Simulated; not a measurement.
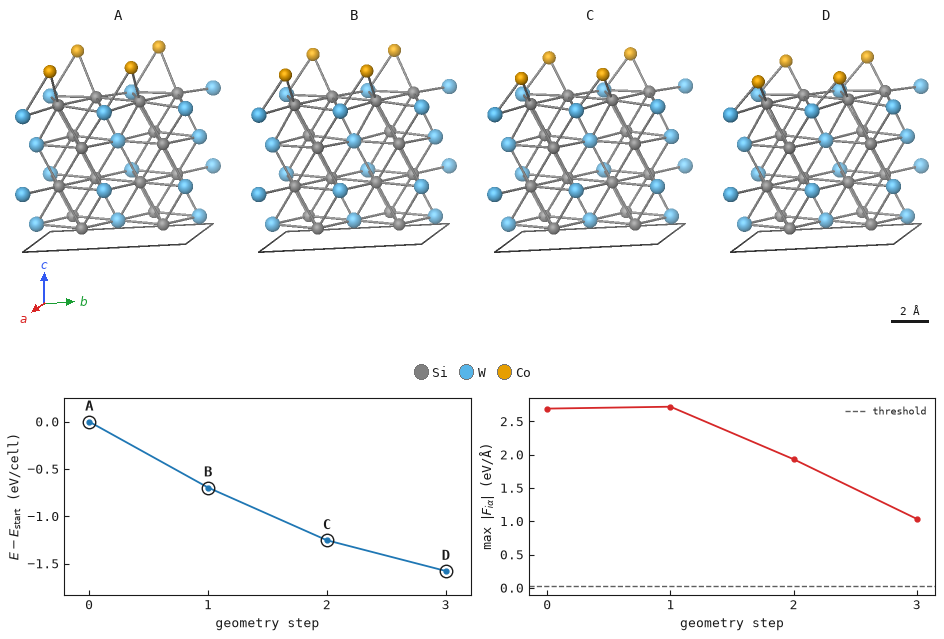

Frames of a constrained relaxation of a slab of composition CoSi8W4 (cut from the I4/mmm phase), marked on the history of the run. Style: ball-and-stick. Shown: the 1 × 2 repeat of the cell, outlined in the plane, without the vacuum, slightly off an axis.

Case: Co put at a hollow Si-Si-W site. The slab is the (1 1 0) face of Si2W with Co on it. 6 atoms are held fixed.

Level of theory: DFT PBEsol, scalar-relativistic, plane waves, PAW.

Input
```yaml
crystal:
  lattice:
    - [4.5290183145, 0.0, 0.0]
    - [-2.2645091572, 3.9078662647, 0.0]
    - [0.0, 0.0, 25.7935274717]
  atoms:
    - { symbol: Si, position: [0.1655010553, 0.3310021107, 0.3295400371] }
    - { symbol: Si, position: [0.8344989446, 0.6689978893, 0.3295400371] }
    - { symbol: W, position: [0.5, 0.0, 0.3295400371] }
    - { symbol: Si, position: [0.6655010554, 0.3310021107, 0.417333735] }
    - { symbol: Si, position: [0.3344989446, 0.6689978893, 0.417333735] }
    - { symbol: W, position: [0.0, 0.0, 0.417333735] }
    - { symbol: Si, position: [0.166012582, 0.332025164, 0.5057372093] }
    - { symbol: Si, position: [0.833987418, 0.667974836, 0.5057372093] }
    - { symbol: W, position: [0.5, 0.0, 0.5038736397] }
    - { symbol: Si, position: [0.6614333144, 0.3228666288, 0.594508978] }
    - { symbol: Si, position: [0.3385666856, 0.6771333712, 0.594508978] }
    - { symbol: W, position: [0.0, 0.0, 0.5880120839] }
    - { symbol: Co, position: [0.0, 0.3333333333, 0.6836786351], spin: 3.0 }
basis:
  ecutwfc: 420
kpoints:
  mp_grid: { grid: [7, 7, 1] }
hamiltonian:
  xc: pbesol
scf:
  occupations: { method: gaussian, width: 0.1 }
output:
  forces: true
  eigenvalues: true
  populations: true
  write_density: true
  write_potential: true
  elf: true
  volumetric_format: npy
magnetization:
  spin_polarized: true
relax:
  adjacent_minimum: "off"
  f_tol: 0.03
  max_steps: 70
  constraints: [{ sites: [0, 1, 2, 3, 4, 5] }]
efield:
  axis: 3
  dipole_correction: true
  ramp_width: 0.04
```

Run as
```bash
dft run input.yaml --threads 1 --pin off --max-ram 2560MiB --backend cpu --events-out ev --progress --plain --runs-dir out
```

> Describe the path.

The run was cut off at its time limit before the relaxation converged, so the last structure is only a point on the way. The largest move is that of Co13, 0.58 Å along the normal (−c). By element the largest moves are Co 0.58 Å, Si 0.13 Å, W 0.10 Å. The cell stays as it was. Near-neighbour distances that change, for instance: Si11–Co13 2.769 → 2.217 Å, Si10–Co13 2.752 → 2.205 Å, W12–Co13 2.891 → 2.367 Å, W9–Si11 2.657 → 2.759 Å. Among the angles between lasting bonds that change: Si10–Co13–Si11 57.5° → 74.2°, Si11–Co13–W12 55.8° → 70.1°. The energy falls by 1.578 eV per cell of the calculation in 3 geometry steps. The largest force component left free by the constraints goes from 2.7 to 1 eV/Å. The program noted that the starting moments weren't kept. From step 0 to 1: Co13 moves most (0.19 Å), energy −0.696 eV per cell of the calculation. From step 1 to 2: Co13 moves most (0.20 Å), energy −0.557 eV per cell of the calculation. From step 2 to 3: Co13 moves most (0.20 Å), energy −0.325 eV per cell of the calculation.

| step | E − E(0), meV/atom | largest force component, eV/Å |
| --- | --- | --- |
| 0 | 0.00 | 2.6917 |
| 1 | -53.56 | 2.7201 |
| 2 | -96.44 | 1.9316 |
| 3 | -121.40 | 1.0360 |

Limits of the set-up: the periodic images lie only 4.5 Å apart, so the values are limited by the cell's size.

Timing: the PBEsol relaxation behind this (13 atoms in its input) was stopped at its time limit after 28 min of wall time on one thread of Arm Neoverse V2, with a peak memory of 1.4 GiB. The host was shared, so the time is rough. The program was a development build.
